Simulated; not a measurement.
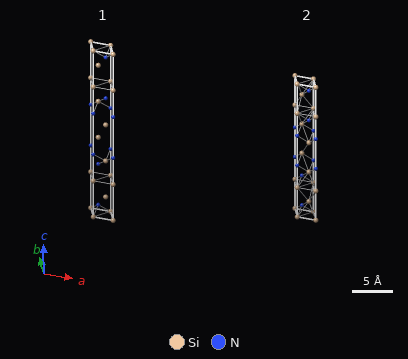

Two geometries of crystalline Si$_{3}$N$_{2}$ (a generated structure, set up in R-3m) (coarse preliminary run), drawn at one scale. One is the start of a relaxation, the other its converged end. Style: ball-and-stick. Shown: the conventional cell (3 times the calculation's cell), from a free direction. Lengths and directions refer to the drawn axes.

The calculation used an electronic-structure code, DFT PBE, scalar-relativistic, plane waves, PAW. Settings: plane-wave cutoff 420 eV; k-point mesh 12 × 12 × 12; occupations gaussian; smearing width 0.1 eV; no spin polarisation; cell and atoms relaxed; force threshold 0.05 eV/Å; at most 60 steps.

### Which geometry has the lower energy?

Structure 1 is the relaxed one. Case: Hf → Si on all its sites, cell and atoms relaxed. After 12 accepted moves (16 points after the start) the energy has fallen by 1438 meV per atom. The largest force component goes from 8.6 to 0.00034 eV/Å. Pressure: 119.30 GPa at the start and 0.13 GPa at the end. The line search rejected the trial steps at points 11, 14 of the run, counted from 0. The SCF was repeated twice at an unchanged geometry on a basis and grid sized afresh for the cell, which shifted the energy by 43.6 meV per atom at most. The largest moves relative to the cell, 0.27 Å, are those of N atoms. Largest moves by element: N 0.27 Å, Si 0.09 Å. The volume changes by +43.3 %, with a = b 2.583 → 2.765 Å (+7.1 %), c 18.729 → 23.418 Å (+25.0 %). Some distances before and after: Si–Si 2.583 → 3.160 Å, N–Si 1.839 → 2.334 Å, Si–Si 2.515 → 2.843 Å, Si–Si 2.583 → 2.765 Å. Among the angles between lasting bonds that change: Si–N–Si 90.8° → 93.6°. The space group stays R-3m (No. 166). The run took 2.9 min on 1 thread of Intel(R) Xeon(R) Platinum 8259CL CPU @ 2.50GHz (Skylake/Cascade Lake) (shared host), peak memory 0.49 GiB.
